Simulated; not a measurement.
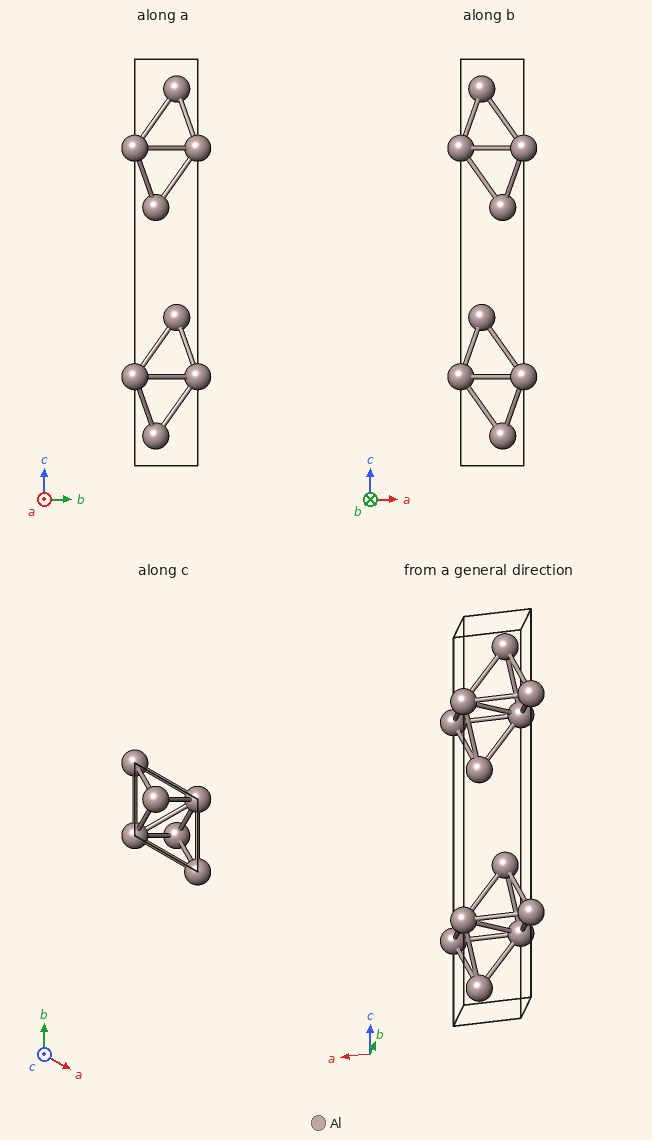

Structure drawing (ball-and-stick), viewed along the a axis, along the b axis, along the c axis and from a general direction. The conventional unit cell is outlined; an atom on or near a face, edge or corner is repeated at each equivalent position.

Unit-cell dimensions: a = 2.86 Å, b = 2.86 Å, c = 16.02 Å, α = 90.00°, β = 90.00°, γ = 120.00°.

### How many atoms does the box hold, once sharing is allowed for?

6 (aluminium), counting shared atoms by their share.

### Space group?

P-3m1 (No. 164), with Al on 2d, Al on 2c and Al on 2d.

### Does the bonding give isolated units, chains, sheets or a framework?

The contacts within bonding distance build Al layers parallel to (001).

Provenance: a structure as deposited in the Crystallography Open Database. The crystal was then opened or pressed together across a cut. It went into a calculation with the program.

Time and hardware: the PBEsol single point behind this (6 atoms in its input) needed 4.3 s of wall time on 2 threads of Intel Xeon 6975P-C (Granite Rapids), with a peak memory of 0.54 GiB. The host was shared with other jobs. The program was a development build.
